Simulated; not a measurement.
One cell, run at 12 values of the plane-wave cutoff (density cutoff scaled with it).
- system: In2Se3 (P-1, 5 atoms in the cell)
- method: DFT PBEsol, scalar-relativistic, plane waves, PAW; 10×10×4 k-mesh, Gaussian smearing of 0.01 eV
ΔE is the free energy less its value at the largest setting, 850 eV.
Dashed lines or grey bands mark the tolerance: 1 meV/atom.
The atoms sit off their equilibrium sites.
Values: 150 eV, 200 eV, 250 eV, 300 eV, 350 eV, 380 eV, 420 eV, 460 eV, 520 eV, 600 eV, 700 eV and 850 eV.

**How do the results converge (to 1 meV/atom)?**

The free energy is within 1 meV/atom of the largest setting's value from 460 eV on. It is off by 31000 meV/atom at 150 eV, 44 meV/atom at 300 eV and 1.2 meV/atom at 420 eV (always above it). The smaller bases give higher energies, which fall towards the limit as the basis grows.

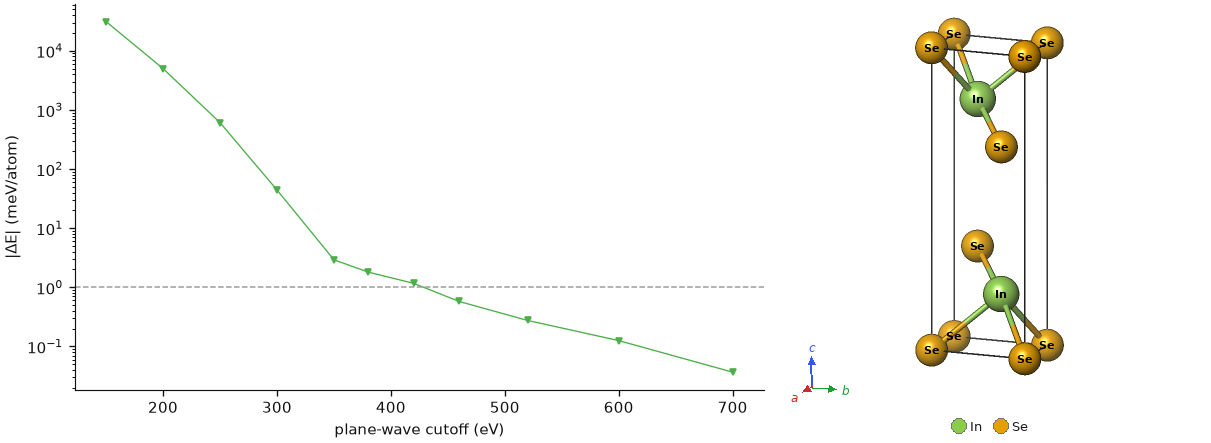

Beside the plot: the structure in its conventional cell.

Run times: 12 timed runs behind this (PBEsol single point; inputs of 5 atoms) took 8 to 98 s of wall time each (median 34 s), on one thread of Intel Xeon 6975P-C (Granite Rapids). The hosts were shared, and the program was a development build.
